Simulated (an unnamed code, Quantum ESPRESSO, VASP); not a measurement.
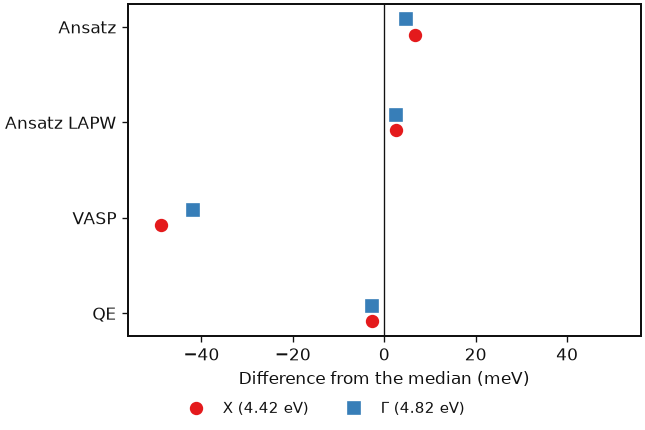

Lowest conduction level at each named k point, counted from the valence-band top at Γ, for HfO₂, space group Pca2_1 (No. 29), 12 atoms in the cell, volume scaled by a factor 1.04; a = 5.29 Å, b = 5.07 Å, c = 5.10 Å, α = 90.00°, β = 90.00°, γ = 90.00°. Four runs by three programs used PBE (no spin polarisation, no spin-orbit coupling) on the same cell and 5×6×5 k mesh. The plot shows each result less the median of the plane-wave and all-electron runs, which the legend gives. In reduced coordinates of the cell that was run, X is (0, 0.5, 0). The smallest gap over all k points computed is less than these values: 4.35 eV in the unnamed code, from the valence top at Γ to the conduction bottom at a point off the named ones.

### What spread should one expect between these programs?

The plane-wave and all-electron programs (unnamed code, Quantum ESPRESSO, VASP and unnamed-code LAPW) agree within 56 meV at these points; their potentials differ as well, also in the shells treated as valence.

| program | kind | valence electrons | X (eV) | Γ (eV) |
| --- | --- | --- | --- | --- |
| Quantum ESPRESSO | plane waves | 96 | 4.418 | 4.817 |
| VASP | plane waves | 88 | 4.372 | 4.778 |
| unnamed-code LAPW | all-electron | – | 4.423 | 4.822 |
| unnamed code | plane waves | 152 | 4.427 | 4.824 |

Settings. SSSP 1.3 efficiency PBE, 816 eV cutoff, Fermi-Dirac smearing of 0.05 eV (Quantum ESPRESSO 7.5). VASP PAW PBE potentials, release 64 (Hf_pv, O), 520 eV cutoff, Fermi-Dirac smearing of 0.05 eV (VASP 6.6.1). all-electron LAPW, Fermi-Dirac smearing of 0.05 eV (unnamed code). Unnamed-code PAW, 420 eV cutoff, Fermi-Dirac smearing of 0.05 eV (unnamed code).

Spin-orbit coupling is left out, which matters for Hf. LDA, GGA and most meta-GGA functionals understate gaps. The usual form of HfO2 is monoclinic.

Wall-clock times with 12 atoms in the input: PBE single point in the unnamed code (2 runs), 13 s to 3 min each on 4 to 8 threads. They ran on various Arm Neoverse and Intel Xeon processors. The hosts were shared, so the times are rough. The unnamed code was a development build.
